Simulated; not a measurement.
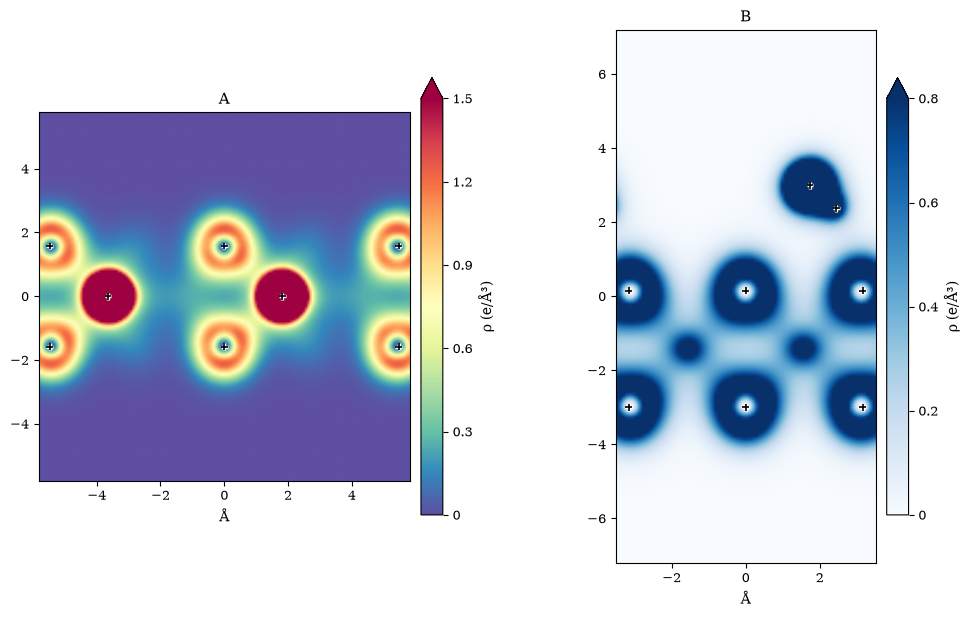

The valence electron density of 2 systems, each on a plane through atoms (crosses mark nuclei in the plane).

Method: DFT PBE+D3(BJ), scalar-relativistic, plane waves, PAW.

System 1: WS$_{2}$ (slab), the (110) plane of the calculation cell, a cut from vacuum to vacuum. 

```
CELL_PARAMETERS angstrom
6.31441 0.00000 0.00000
-3.15720 5.46844 0.00000
0.00000 0.00000 19.14527
ATOMIC_POSITIONS crystal
S 0.66667 0.33333 0.41786
S 0.66667 0.83333 0.41786
S 0.16667 0.33333 0.41786
S 0.16667 0.83333 0.41786
W 0.33333 0.16667 0.50023
W 0.33333 0.66667 0.50023
W 0.83333 0.16667 0.50023
W 0.83333 0.66667 0.50023
S 0.66667 0.33333 0.58260
S 0.66667 0.83333 0.58260
S 0.16667 0.33333 0.58260
S 0.16667 0.83333 0.58260
```

System 2: HW$_{4}$S$_{8}$F (slab), the (11̄0) plane of the calculation cell, a cut from vacuum to vacuum. 

### Which map belongs to which system?

Panel A is system 1, WS$_{2}$: the plane holds S and W. W–S (2.41 Å): ρ at the midpoint is about 0.63 e/Å³. Panel B is system 2, HW$_{4}$S$_{8}$F: the plane holds S, F and H. F–H (0.94 Å): ρ at the midpoint is about 4.5 e/Å³.

Wall times: PBE+D3(BJ) single point (14 atoms), 6.8 s on 4 threads of Intel Xeon Platinum 8488C (Sapphire Rapids); PBE+D3(BJ) relaxation (12 atoms), 19 s on 2 threads of Arm Neoverse V1. The times give a sense of scale, and aren't a controlled comparison. The hosts were shared, and the program was a development build.
